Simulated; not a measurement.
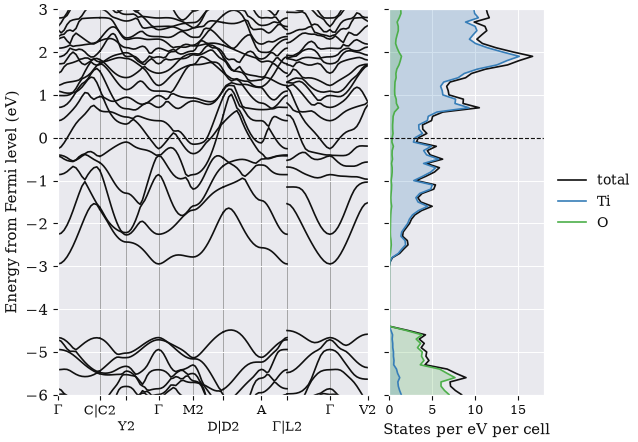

Band structure and density of states of TiO, space group C2/m (No. 12), 10 atoms in the cell. Method: DFT PBEsol, scalar-relativistic, plane waves, PAW, no spin polarisation, 10×10×8 k mesh, 420 eV cutoff. Energies are counted from the Fermi level. The partial curves are projected on Löwdin-orthogonalised atomic shells.

A metal: 3 bands cross the Fermi level along this path. The last band that the electron count would fill rises to 0.63 eV above the Fermi level between D2 and A, leaving holes there, and the next band dips to 0.37 eV below it at M2, holding electrons: an overlap of 1.00 eV. At A the nearest levels lie 0.12 eV below and 0.40 eV above the Fermi level. The density of states at the Fermi level is about 4.1 per eV and cell (mean within 0.25 eV), or 0.41 per atom.

Time and hardware: the PBEsol single point behind this (10 atoms in its input) took 3.9 min (wall time) on 2 threads of Arm Neoverse V2, with a peak memory of 2.7 GiB. The host was shared, and the program was a development build.
